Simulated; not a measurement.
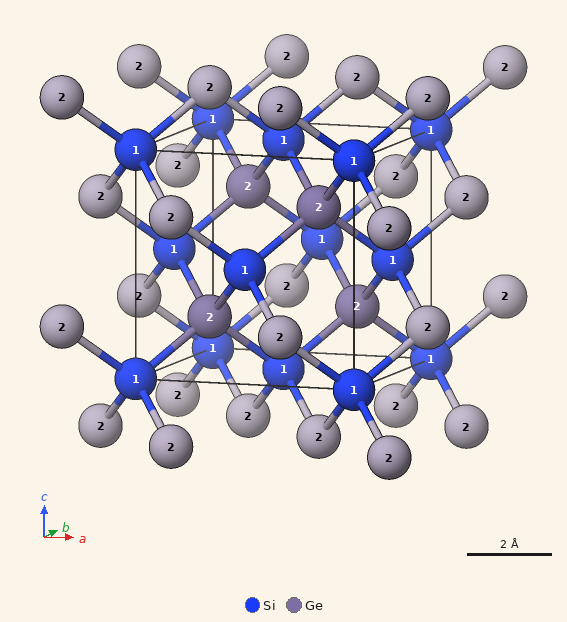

*The structure (ball-and-stick view of the cell 4 times as large as that of the calculation, set on its symmetry axes, seen slightly off an axis; neighbours outside the cell are drawn fainter; atoms are numbered from 1 in the order of the input).*

Near neighbours in the crystal (not all of them lie inside the picture): Si has 4 Ge at 2.40 Å; Ge has 4 Si at 2.40 Å.

## Run report: GeSi, single-point calculation

GeSi (F-43m, 2 atoms in the cell), computed with DFT, PBEsol, plane waves, PAW, no spin polarisation.

The structure derives from a Materials Project entry. Figures and captions count atoms from 1; the log counts them from 0 in places.

Input
```yaml
crystal:
  lattice:
    - [0.0, 2.7704250731, 2.7704250731]
    - [2.7704250731, 0.0, 2.7704250731]
    - [2.7704250731, 2.7704250731, 0.0]
  atoms:
    - { symbol: Si, position: [0.0, 0.0, 0.0] }
    - { symbol: Ge, position: [0.75, 0.75, 0.75] }
basis:
  ecutwfc: 420
kpoints:
  mp_grid: { grid: [12, 12, 12] }
hamiltonian:
  xc: pbesol
scf:
  occupations: { method: gaussian, width: 0.02 }
  mixing: { preconditioner: ldos }
  n_extra_bands: 4
output:
  forces: true
  eigenvalues: true
  stress: true
```

Command:
```bash
dft run input.yaml --threads 1 --pin off --max-ram 3072MiB --backend cpu --events-out ev --progress --plain --runs-dir out
```

What the program printed
```
scf.n_extra_bands = 4 over 9 filled bands (N_el = 18.0): the run solves 13 bands
Engine: dft, aarch64-unknown-linux-gnu
Pseudopotentials: kind: paw
Pseudopotential: Si, paw, valence charge 4, recommended cutoff 420 eV (normal), Si.paw
Pseudopotential: Ge, paw, valence charge 14, recommended cutoff 420 eV (normal), Ge.paw
Functional definition: PBEsol
  exchange = pbesol_x
  correlation = pbesol_c
Crystal: 2 atoms, lattice volume = 42.527 Å³
Basis set: ecut = 420 eV, 869 PW (Γ), exchange–correlation on 54×54×54 points (8 copies of the dense FFT grid, shifted against one another)
Bands: 13, of which v1, the nominal top of the filled ones, is band 9 counted from 1 (8 counted from 0)
Symmetry: 24 space group operations
Space group: F-43m (ITA 216), of the structure as read, at distance tolerance 3.5e-5 Å
k-points: 72 of 1728 (time reversal used)
Non-local potential: Si, projectors of the file, l = 0: 2, l = 1: 2, l = 2: 2
Non-local potential: Ge, projectors of the file, l = 0: 2, l = 1: 2, l = 2: 3, l = 3: 1
PAW form: soft (Blöchl's): semilocal exchange-correlation on the pseudo side does not see the compensation charge
PAW frozen core: Si, regenerated for the run's functional, and the local potential with it (the file was generated under x = pbe(κ = 0.804, μ = 0.2195149727645171), c = pbe(β = 0.06672455060314922))
PAW frozen core: Ge, regenerated for the run's functional, and the local potential with it (the file was generated under x = pbe(κ = 0.804, μ = 0.2195149727645171), c = pbe(β = 0.06672455060314922))
PAW one-centre angular grid: Si, 110 points (default); XC on 64 Gauss nodes
PAW one-centre angular grid: Ge, 590 points (default); XC on 64 Gauss nodes
Initial density: superposition of atomic densities (neutral atoms: chi_scale 0, normalization atom), corrected by the library's trained network
Initial wavefunctions: pseudopotential atomic-orbital guess
Functional: x = pbesol(κ = 0.804, μ = 0.12345679012345678), c = pbesol(β = 0.046)
SCF iter   1: F=—  HF=-4874.957777 eV  |F-HF|=—  |Δ(HF+E_count)|=         —  Δρ=2.86e-3  dr2=4.06e-3  ethr=1.77e-3  ⟨swp⟩=6.2  Hψ=6089  notcnv=0
SCF iter   2: F=—  HF=-4874.956703 eV  |F-HF|=—  |Δ(HF+E_count)|=   1.07e-3  Δρ=9.53e-4  dr2=6.04e-4  ethr=2.25e-5  ⟨swp⟩=2.5  Hψ=2224  notcnv=0
SCF iter   3: F=—  HF=-4874.956473 eV  |F-HF|=—  |Δ(HF+E_count)|=   2.31e-4  Δρ=3.13e-4  dr2=4.62e-5  ethr=3.35e-6  ⟨swp⟩=3.0  Hψ=1659  notcnv=0
SCF iter   4: F=—  HF=-4874.956456 eV  |F-HF|=—  |Δ(HF+E_count)|=   1.67e-5  Δρ=4.25e-5  dr2=4.69e-7  ethr=2.57e-7  ⟨swp⟩=2.7  Hψ=1483  notcnv=0
iter 5 did not close the SCF: its close was put off for the readings that it lacked (scf_convergence_deferred on its scf_iter line)
SCF iter   5: F=-4874.956456 eV  HF=-4874.956456 eV  |F-HF|=1.01e-7  |Δ(HF+E_count)|=   2.51e-7  Δρ=1.08e-5  dr2=3.52e-8  ethr=2.61e-9  ⟨swp⟩=2.0  Hψ=1584  notcnv=0
SCF iter   6: F=-4874.956456 eV  HF=-4874.956456 eV  |F-HF|=2.61e-9  |Δ(HF+E_count)|=   3.86e-8  Δρ=2.38e-6  dr2=3.88e-9  ethr=1.95e-10  ⟨swp⟩=2.0  Hψ=3399  notcnv=0
SCF 1 converged in 6 iterations: F = -4874.956456 eV  dr2 = 3.88e-9
  greatest PAW one-centre occupation: 0.998 electrons in one spin orbital (limit 2), on the Ge atom at site 1 (counted from 0), in its partial waves of l = 2
```

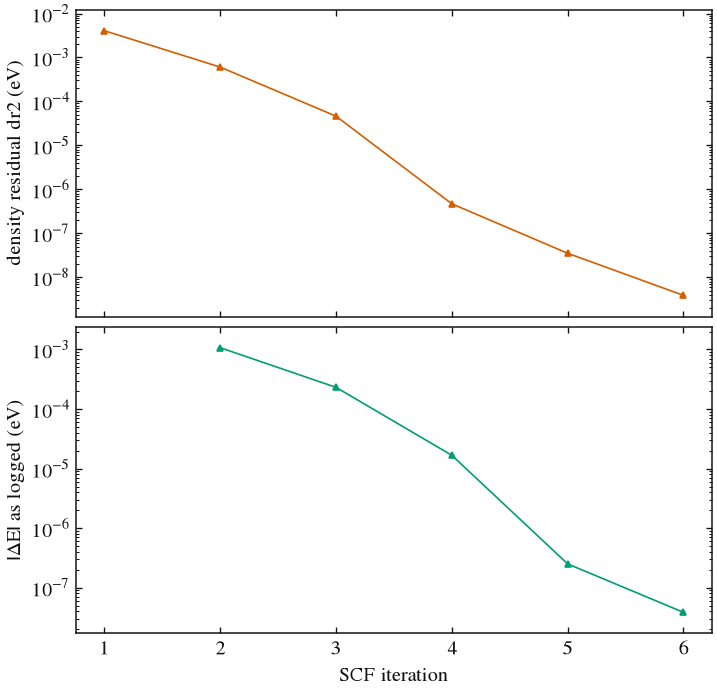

*Convergence of the self-consistent field: density residual dr2 and size of the energy change against the SCF iteration.*

The residual falls at every step.

```
SCF converged after 6 iterations
Free energy (F): -4874.956456 eV
Harris-Foulkes:  -4874.956456 eV  (|F-HF|=2.61e-9)
Internal energy: -4874.956456 eV  (E = F + TS)
E sigma→0 (E₀):  -4874.956456 eV
Fermi energy:    7.645341 eV
--- Per-component energies (eV) ---
  E_band       = -152.982369
  E_kinetic    = 151.834500
  E_local      = -2649.866155  (includes V_loc(G=0)·N_el)
  E_nonlocal   = 446.640607
  E_hartree    = 1163.398280
  E_xc         = -129.677851
  E_vxc        = -111.623744  (∫ρ·V_xc dr)
  E_paw        = -2478.514756  (= ΣΔE_a)
  E_vpaw       = -316.766668  (= ΣTr[D̂ρ^β])
  E_aug_tail   = 0.000263  (compensation charges beyond the density's cutoff)
  E_ewald      = -1379.720840
  E_core_change = 0.949497  (= ΣΔE_core)
  E_smearing   = -0.000000  (= −TS)
  E_closure    = -0.000000  (closes the sum)
  Σ components = -4874.956456   (vs F -4874.956456, Δ=0.00e0)
--- Forces (eV/Å), atoms counted from 1 ---
  atom   1  Si    -0.00000000    -0.00000000    -0.00000000
  atom   2  Ge     0.00000000    -0.00000000    -0.00000000
  max |Σ_I F_I| component: 5.55e-17 eV/Å
--- Stress (GPa, compression-positive) ---
       -0.025024      -0.000000       0.000000
        0.000000      -0.025024       0.000000
       -0.000000       0.000000      -0.025024
  P = ⅓ Tr σ = -0.0250 GPa (-0.250 kbar)
--- Band table (eV; the first three rows and the last of 72) ---
  k-point 0: bands = ["-16.9346", "-16.9346", "-16.9346", "-16.9059", "-16.9059", "-5.0218", "7.4140", "7.4140", "7.4140", "9.0332", "9.9220", "9.9220", "9.9220"]
  k-point 1: bands = ["-16.9346", "-16.9342", "-16.9342", "-16.9059", "-16.9059", "-4.9340", "6.3171", "7.2557", "7.2557", "9.3460", "10.1409", "10.1409", "10.5241"]
  k-point 2: bands = ["-16.9346", "-16.9331", "-16.9331", "-16.9058", "-16.9058", "-4.6738", "4.6855", "6.9198", "6.9198", "9.0862", "10.5950", "10.5950", "12.0123"]
  k-point 71: bands = ["-16.9357", "-16.9288", "-16.9226", "-16.9081", "-16.9033", "-1.2982", "-0.3680", "3.4401", "3.5156", "11.7497", "11.7933", "11.9130", "12.3181"]
```

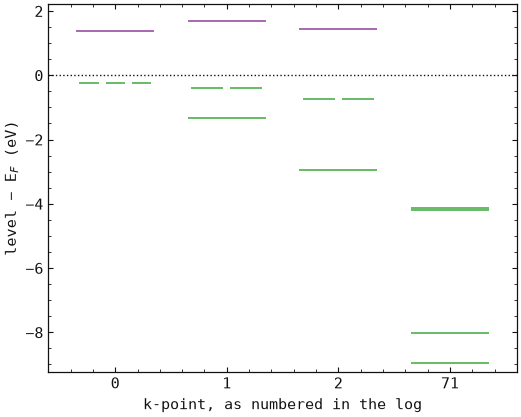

*Kohn–Sham levels near the Fermi level (dotted) at the few k-points that the log prints; levels within 0.02 eV of each other stand side by side.*

Among these points the highest filled and lowest empty levels are 1.62 eV apart; the gap on the full mesh, 0.46 eV, has an edge at a point that isn't printed.

Key numbers

```tsv
quantity	value
outcome	converged
space group (tolerance 0.01 Å)	F-43m (216)
electrons treated	18
free energy	−4874.9565 eV
Fermi energy	7.645 eV
gap on the k-point mesh	0.46 eV
pressure	−0.03 GPa
largest force (length of the vector)	under 0.001 eV/Å
hardware	1 thread of an Arm (aarch64) CPU, shared host
wall time	3.8 s
peak memory	0.33 GiB
```

Settings chosen away from the usual ones: scf.mixing.preconditioner set to ldos; scf.n_extra_bands set to 4.
